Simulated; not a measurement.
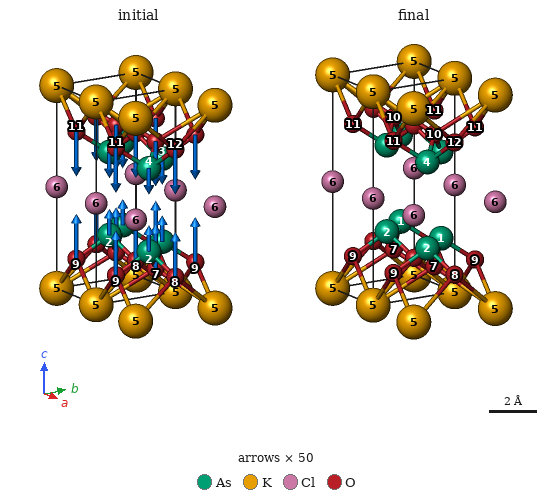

The structure of a crystal of KAs4ClO6 (set up in P6/mmm) before (left) and after (right) a relaxation, at one scale. The blue arrows give the displacements (the part carried along by the change of the cell is left out), 50 times their true length.

A ball-and-stick model of the cell of the calculation, repeated 2 × 1 × 1 with one cell outlined, seen slightly off an axis.

The start goes back to a measured structure.

Computed with DFT, PAW plane waves, PBE.

Input
```yaml
crystal:
  lattice:
    - [5.182136, 0.0, 0.0]
    - [-2.591068, 4.487866, 0.0]
    - [0.0, 0.0, 8.774475]
  atoms:
    - { symbol: As, position: [0.33333, 0.66667, 0.29528] }
    - { symbol: As, position: [0.66667, 0.33333, 0.29528] }
    - { symbol: As, position: [0.33333, 0.66667, 0.70472] }
    - { symbol: As, position: [0.66667, 0.33333, 0.70472] }
    - { symbol: K, position: [0.0, 0.0, 0.0] }
    - { symbol: Cl, position: [0.0, 0.0, 0.5] }
    - { symbol: O, position: [0.5, 0.5, 0.1861] }
    - { symbol: O, position: [0.0, 0.5, 0.1861] }
    - { symbol: O, position: [0.5, 0.0, 0.1861] }
    - { symbol: O, position: [0.5, 0.5, 0.8139] }
    - { symbol: O, position: [0.5, 0.0, 0.8139] }
    - { symbol: O, position: [0.0, 0.5, 0.8139] }
  symmetry: { tolerance: 0.0003 }
kpoints:
  mp_grid: { grid: [6, 6, 4], shift: [0, 0, 0] }
magnetization:
  spin_polarized: false
scf:
  occupations: { method: fermi_dirac }
  lower_state_search: "off"
hamiltonian:
  pseudopotentials: { kind: paw }
  xc: pbe
basis:
  ecutwfc: 420
  fft_grid_basis: typed
relax:
  max_steps: 40
  cell: { p_target: 0.0 }
  f_tol: 0.03
output:
  forces: true
  stress: true
  eigenvalues: true
  bader: true
  populations: true
  elf: true
  write_potential: true
  volumetric_format: npy
  dos:
    e_range: [-12, 8]
    de: 0.05
    projected: { site_lists: { As: [As], Cl: [Cl], K: [K], O: [O] } }
checkpoint:
  read: saved_state
```

Command:
```bash
dft run input.yaml --threads 2 --pin off --max-ram 2560MiB --backend cpu --events-out ev --progress --plain --runs-dir out
```

Question: What changed between the two?

Answer: The largest moves relative to the cell, 0.039 Å, are those of O7, O8, O9, O10, O11 and O12. O10 goes along −c. By element the largest moves are O 0.039 Å, As 0.023 Å. Cl and K stay in place. The volume changes by +11.1 %, with a = b 5.182 → 5.323 Å (+2.7 %), c 8.774 → 9.236 Å (+5.3 %). Among the contacts that change: K5–O10 3.063 → 3.190 Å, As1–O7 1.776 → 1.829 Å. Bond angles that change, for instance: K5–O8–K5 115.6° → 113.1°. The space group stays P6/mmm (No. 191). The energy falls by 40.2 meV per atom in 7 accepted moves (10 points after the start). The largest force component goes from 1.8 to 0.00031 eV/Å. The pressure goes from 8.56 to 0.00 GPa. At 3 points the geometry stayed and the basis and grid were re-selected for the new cell (energy shift of 5.3 meV per atom at most each time).

Run time: the run behind this (12 atoms in its input) took 2.9 min on 2 threads of Arm Neoverse V1, with a peak memory of 0.68 GiB. The host was shared, and the program was a development build.
